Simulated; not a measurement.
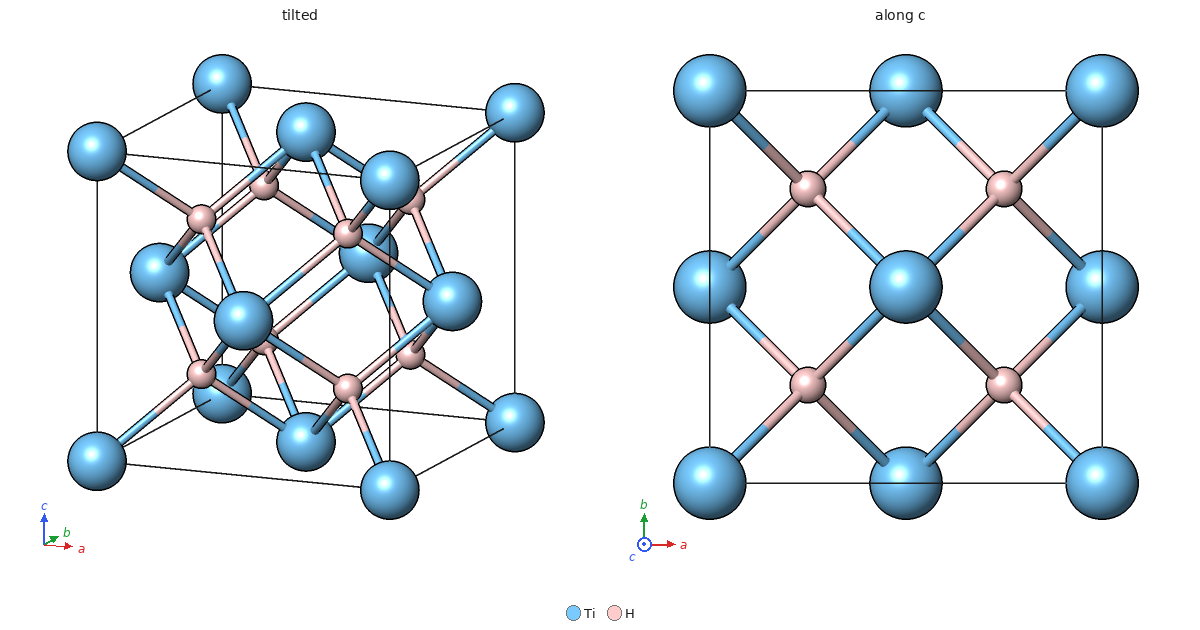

An orthographic ball-and-stick view of the structure, slightly off an axis and along the c axis. The parallelepiped is the conventional unit cell.

Question: Which compound is drawn?

Answer: TiH2. The cell holds 4 Ti, 8 H, counting shared atoms by their share.

Question: State the lattice type.

Answer: Face-centred cubic.

Question: What is the topology of the bonding, in broad terms?

Answer: The bonds build a three-dimensional framework.

The starting point was a structure as deposited in the Crystallography Open Database. Earlier steps of the study may have refined or changed the cell and positions. A calculation with the program used it as input.

The r2SCAN single point behind this (3 atoms in its input) took 7.9 s of wall time on one thread (processor not recorded). The program was a development build.
